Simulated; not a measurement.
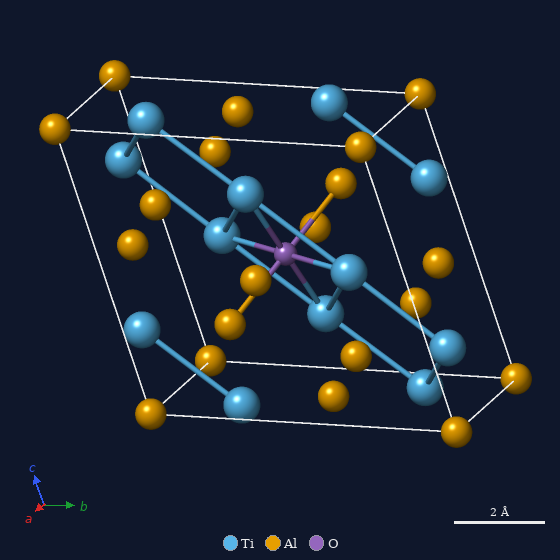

Shown here is a ball-and-stick view of the crystal, taken from a general direction. Thin lines show the supercell, with boundary atoms drawn in all their periodic places. The host is TiAl, in a cell of 16 sites, and the cell is neutral.

> What kind of defect was put in?

An interstitial oxygen atom. It is bonded to four Ti and two Al in an octahedral arrangement (about 2.1 Å to Ti, 2.2 Å to Al). Some metal-metal contacts may not be counted.

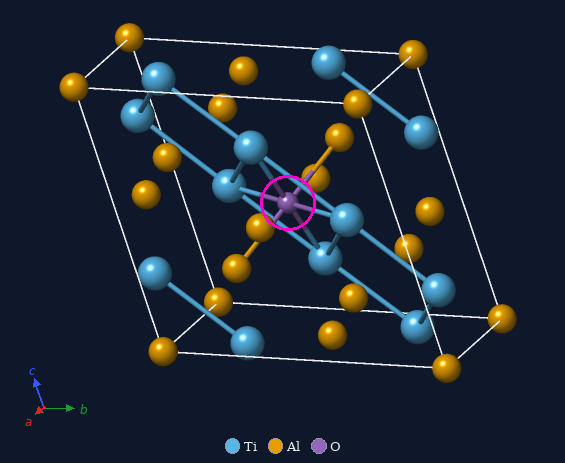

The same cell with a ring at the defect's site.

The atoms were relaxed in the host's cell with DFT PBE, scalar-relativistic, plane waves, PAW.

Timing: the PBE relaxation behind this (17 atoms in its input) took 41 s of wall time on 4 threads of Intel Xeon 6975P-C (Granite Rapids), with a peak memory of 1.3 GiB. The machine was shared, so the time is rough. The program was a development build.
